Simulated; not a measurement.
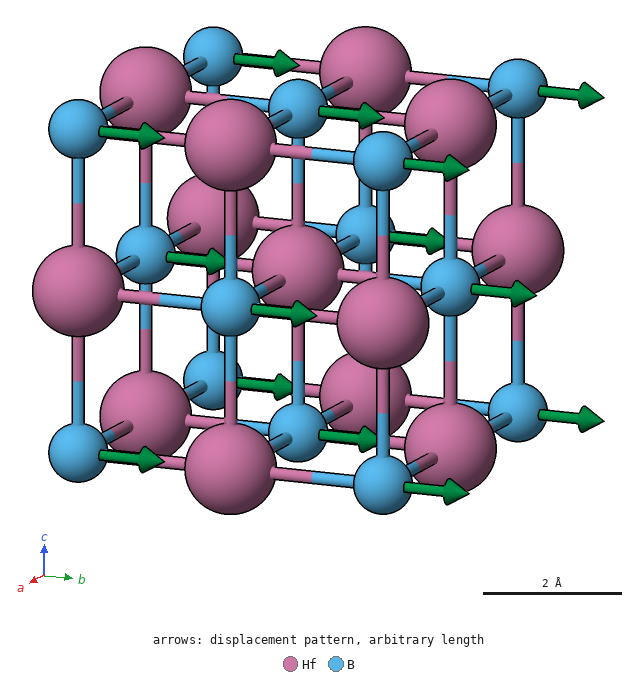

One vibrational mode of crystalline HfB at the zone centre. Displacements are drawn as green arrows; their common scale and sign are arbitrary. Style: ball-and-stick. Shown: the conventional cell (4 times the calculation's cell), slightly off an axis. Lengths and directions refer to the drawn axes.

Level of theory: DFT PBE, scalar-relativistic, plane waves, PAW. Set-up: plane-wave cutoff 420 eV; k-point mesh 16 × 16 × 16; occupations fermi dirac; smearing width 0.15 eV; no spin polarisation.

The frequencies depend somewhat on the k-mesh and the smearing.

### What mode is this, and where does it lie in the spectrum?

This is the T₁u mode (triply degenerate; one member of the set is drawn) at 453 cm⁻¹, the only optical level, infrared-active by symmetry. The B sublattice moves against the Hf sublattice, along b; it stretches the shortest B–Hf bonds (2.42 Å); the kinetic energy is shared as B 94 %, Hf 6 %. The crystal is a metal, so free carriers screen the infrared response.

Time and hardware: a run of the PBE phonon calculation behind this took 51 s of wall time on one thread of Arm Neoverse V1, with a peak memory of 0.83 GiB. The host was shared with other jobs. The program was a development build.
